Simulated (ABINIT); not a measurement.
# Pb (Im-3m) in ABINIT: optical spectrum with LDA

Aim: the optical spectrum of Pb with LDA.

All numbers are computed with ABINIT 10.8.3 (patched build); they aren't measurements. Logs are shortened: lines on timing, memory, paths and dates and some standing lists are left out, and cuts for length are marked. The log counts tension as positive stress, the text compression.

**1. Starting point**

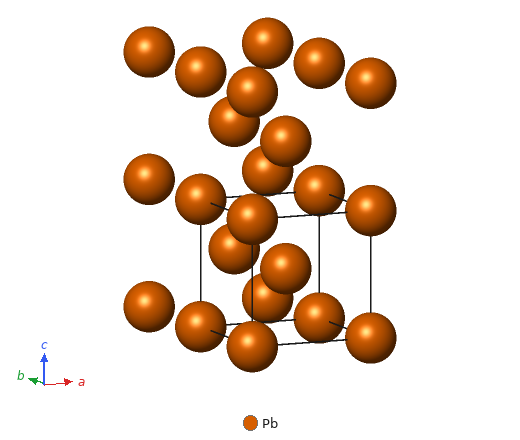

The structure, seen slightly off an axis (lead orange).

This isn't the form of Pb at room conditions, which is fcc.

**2. Optical spectrum, LDA**

run.abi

```
# Datasets
ndtset 3

# Pseudopotentials
pp_dirpath "./"
pseudos "Pb.upf"

# Structure
acell 6.4796270145 6.4796270145 6.4796270145
rprim
    -0.5773502692     0.5773502692     0.5773502692
     0.5773502692    -0.5773502692     0.5773502692
     0.5773502692     0.5773502692    -0.5773502692
ntypat 1
znucl 82
natom 1
typat 1
xred
            0.0            0.0            0.0

# Plane-wave basis
ecut 26.0

# k points
ngkpt 12 12 12
nshiftk 2
shiftk
     0.2500000000     0.2500000000     0.2500000000
    -0.2500000000    -0.2500000000    -0.2500000000
istwfk *1

# Exchange and correlation
ixc 7

# Bands and occupations
occopt 4
tsmear 0.2 eV

# SCF cycle
nstep 80

# Output
iomode 3
prteig 0
prtebands 0

# Dataset 1: ground state
nband1 11
tolvrs1 1.0e-12
prtden1 1
prtwf1 0
kptopt1 1

# Dataset 2: empty bands at fixed density
iscf2 -3
getden2 1
nband2 17
nbdbuf2 4
tolwfr2 1.0e-12
nstep2 120
prtden2 0
kptopt2 1

# Dataset 3: wave functions and velocity matrix elements in the full zone
optdriver3 8
wfk_task3 "wfk_optics_fullbz"
getwfk3 2
nband3 13
kptopt3 1
prtevk3 1
inclvkb3 2
```

optic.abi

```
&FILES
 ddkfile_1 = 'runo_DS3_1_EVK.nc',
 ddkfile_2 = 'runo_DS3_2_EVK.nc',
 ddkfile_3 = 'runo_DS3_3_EVK.nc',
 wfkfile = 'runo_DS3_WFK.nc'
/
&PARAMETERS
 broadening = 0.001837,
 domega = 0.002,
 maxomega = 0.8,
 scissor = 0.000000,
 tolerance = 0.002
/
&COMPUTATIONS
 num_lin_comp = 1,
 lin_comp = 11,
 num_nonlin_comp = 0
/
```

Potentials or basis: PseudoDojo NC SR LDA v0.4.1 standard.

The run is started by

```bash
abinit run.abi > log 2>&1
optic optic.abi > optic.log 2>&1
```

run.abo:

```text
.Version 10.8.3 of ABINIT
 DATASET    1 : space group Im -3 m (#229); Bravais cI (body-center cubic)
================================================================================
 Values of the parameters that define the memory need for DATASET  1.
     intxc =       0    ionmov =       0      iscf =       7    lmnmax =       6
     lnmax =       6     mgfft =      30  mpssoang =       3    mqgrid =    3001
     natom =       1  nloc_mem =       1    nspden =       1   nspinor =       1
    nsppol =       1      nsym =      48    n1xccc =    2501    ntypat =       1
    occopt =       4   xclevel =       1
       mpw =        1344          nfft =       27000          nkpt =         112
================================================================================
================================================================================
[... 13 lines left out ...]
 DATASET    3 : space group Im -3 m (#229); Bravais cI (body-center cubic)
================================================================================
 Values of the parameters that define the memory need for DATASET  3.
     intxc =       0    ionmov =       0      iscf =       7    lmnmax =       6
     lnmax =       6     mgfft =      30  mpssoang =       3    mqgrid =    3001
     natom =       1  nloc_mem =       1    nspden =       1   nspinor =       1
    nsppol =       1      nsym =      48    n1xccc =    2501    ntypat =       1
    occopt =       4   xclevel =       1
       mpw =        1344          nfft =       27000          nkpt =         112
================================================================================
================================================================================

--------------------------------------------------------------------------------
------------- Echo of variables that govern the present computation ------------
--------------------------------------------------------------------------------
 -outvars: echo values of preprocessed input variables --------
            acell      6.4796270145E+00  6.4796270145E+00  6.4796270145E+00 Bohr
              amu      2.07200000E+02
             ecut      2.60000000E+01 Hartree
           getden1          0
           getden2          1
           getden3          0
           getwfk1          0
           getwfk2          0
           getwfk3          2
             iscf1          7
             iscf2         -3
             iscf3          7
              ixc           7
           jdtset        1    2    3
                       outvar_i_n : Printing only first  50 k-points.
         kptrlatt       12    0   12      0   12   12    -12  -12    0
          kptrlen      8.97843456E+01
            natom           1
            nband1         11
            nband2         17
            nband3         13
           nbdbuf1          0
           nbdbuf2          4
           nbdbuf3          0
           ndtset           3
            ngfft          30      30      30
             nkpt         112
            nstep1         80
[... 275 lines left out ...]
 reduced coordinates (array xred) for    1 atoms
       0.000000000000      0.000000000000      0.000000000000

 cartesian coordinates (angstrom) at end:
    1      0.00000000000000     0.00000000000000     0.00000000000000
 length scales=  6.479627014500  6.479627014500  6.479627014500 bohr
              =  3.428870948899  3.428870948899  3.428870948899 angstroms
 Eigenvalues (hartree) for nkpt= 112  k points:
 kpt#   1, nband= 17, wtk=  0.00231, kpt= -0.0208 -0.0208  0.0625 (reduced coord)
  -0.44306   -0.44306   -0.44266   -0.43470   -0.43470   -0.24391    0.42924    0.44765
   0.44765    0.58963    0.58963    0.60625    0.61949    0.67839    0.67840    0.68540
   0.70836
      occupation numbers for kpt#   1
   2.00000    2.00000    2.00000    2.00000    2.00000    2.00000    0.00000    0.00000
   0.00000    0.00000    0.00000    0.00000    0.00000    0.00000    0.00000    0.00000
   0.00000
 prteigrs : prtvol=0 or 1, do not print more k-points.

--- !EnergyTerms
iteration_state     : {dtset: 2, }
comment             : Components of total free energy in Hartree
kinetic             :  3.43927799445487E+01
hartree             :  1.27544984572206E+01
xc                  : -1.97361773177994E+01
Ewald energy        : -4.76668678344914E+01
psp_core            :  2.95084000245836E+00
local_psp           : -3.87402181570825E+01
non_local_psp       : -1.42142554001435E+01
internal            : -7.02594003052892E+01
'-kT*entropy'       :  3.95809938623305E-05
total_energy        : -7.02593607242953E+01
...

--- !EnergyTermsDC
iteration_state     : {dtset: 2, }
comment             : '"Double-counting" decomposition of free energy'
band_energy         : -4.40453718102930E+00
Ewald energy        : -4.76668678344914E+01
psp_core            :  2.95084000245836E+00
xc_dc               : -2.11388351068611E+01
internal            : -7.02594001199234E+01
'-kT*entropy'       :  3.95809938623305E-05
total_energy_dc     : -7.02593605389296E+01
...

================================================================================
== DATASET  3 ==================================================================

--- !DatasetInfo
iteration_state: {dtset: 3, }
dimensions: {natom: 1, nkpt: 112, mband: 13, nsppol: 1, nspinor: 1, nspden: 1, mpw: 1344, }
cutoff_energies: {ecut:  26.0, pawecutdg:  -1.0, }
electrons: {nelect:   1.40000000E+01, charge:   0.00000000E+00, occopt:   4.00000000E+00, tsmear:   7.34986444E-03, }
meta: {optdriver: 8, wfk_task: 7, }
...

 mkfilename : getwfk/=0, take file _WFK from output of DATASET   2.

 Exchange-correlation functional for the present dataset will be:
  LDA: Perdew-Wang 92 LSD fit to Ceperley-Alder data - ixc=7
  J.P.Perdew and Y.Wang, PRB 45, 13244 (1992)

--------------------------------------------------------------------------------

 Computation of velocity matrix elements (DDK)

 Parameters extracted from the Abinit header:
    ecut:     26.0
    nkpt:    3456
    mband:   17
    nsppol:  1
    nspinor: 1
    useylm:  0
    inclvkb: 2
    bmin: 1, bmax: 17
    Computing diagonal and off-diagonal matrix elements
    Between band index bmin: 1, bmax: 17

== END DATASET(S) ==============================================================
================================================================================

 -outvars: echo values of variables after computation  --------
            acell      6.4796270145E+00  6.4796270145E+00  6.4796270145E+00 Bohr
           etotal1    -7.0259360539E+01
           etotal2    -7.0259360539E+01
           etotal3     0.0000000000E+00
            fcart1    -0.0000000000E+00 -0.0000000000E+00 -0.0000000000E+00
            fcart3     0.0000000000E+00  0.0000000000E+00  0.0000000000E+00
            rprim     -5.7735026920E-01  5.7735026920E-01  5.7735026920E-01
                       5.7735026920E-01 -5.7735026920E-01  5.7735026920E-01
                       5.7735026920E-01  5.7735026920E-01 -5.7735026920E-01
           strten1     1.0155654403E-04  1.0155654403E-04  1.0155654403E-04
                       0.0000000000E+00  0.0000000000E+00  0.0000000000E+00
           strten3     0.0000000000E+00  0.0000000000E+00  0.0000000000E+00
                       0.0000000000E+00  0.0000000000E+00  0.0000000000E+00
 Calculation completed.
```

Wall time 1.7 min (1 thread of Arm Neoverse V2, shared host); peak memory 1.4 GiB.

What came out:

- Free energy: -1911.8546 eV
- Pressure: -3.0 GPa

Dielectric function (mean over the directions given):
| energy (eV) | real part | imaginary part |
| --- | --- | --- |
| 0.33 | 24.20 | 0.84 |
| 0.76 | 37.14 | 6.93 |
| 1.31 | 4.74 | 17.85 |
| 1.74 | 10.94 | 5.11 |
| 2.29 | 6.26 | 17.93 |
| 2.83 | -2.03 | 16.37 |
| 3.27 | -8.36 | 5.06 |
| 3.81 | -0.72 | 9.46 |
| 4.25 | -4.71 | 1.36 |
| 4.79 | -0.39 | 1.23 |
| 5.33 | -3.12 | 2.36 |
| 5.77 | -1.35 | 1.15 |
| 6.31 | -0.35 | 0.92 |
| 6.75 | -0.06 | 0.68 |
| 7.29 | -0.46 | 0.93 |
| 7.84 | 0.68 | 1.14 |
| 8.27 | -0.68 | 1.19 |
| 8.82 | 0.21 | 0.72 |
| 9.36 | 0.73 | 1.51 |
| 9.80 | 0.03 | 0.66 |
| 10.34 | 0.85 | 0.84 |
| 10.78 | 0.13 | 1.00 |
| 11.32 | 0.64 | 0.66 |
| 11.86 | 0.58 | 0.54 |
| 12.30 | 0.30 | 0.63 |
| 12.84 | 0.45 | 0.37 |
| 13.28 | 0.53 | 0.28 |
| 13.82 | 0.64 | 0.22 |
| 14.37 | 0.80 | 0.11 |
| 14.80 | 0.92 | 0.16 |
| 15.35 | 1.08 | 0.17 |
| 15.89 | 1.20 | 0.09 |
| 16.33 | 1.41 | 0.14 |
| 16.87 | 1.78 | 0.56 |
| 17.31 | 1.24 | 0.85 |
| 17.85 | 1.49 | 1.20 |
| 18.39 | 1.16 | 0.60 |
| 18.83 | 0.98 | 1.13 |
| 19.38 | 1.17 | 0.83 |
| 19.92 | 0.78 | 1.12 |

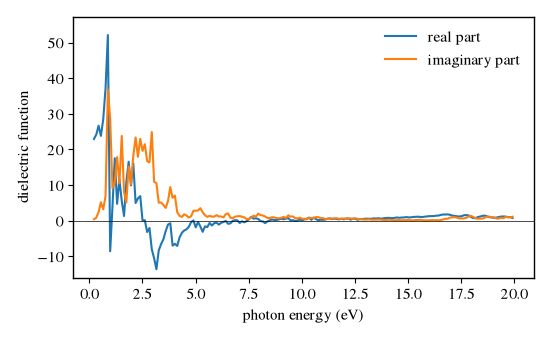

The dielectric function.

Caveat: the intraband (Drude) term is left out; spectra need much finer meshes, so this one isn't converged; independent-particle spectra lack excitons. The run has no spin-orbit coupling, so splittings on Pb are missing.
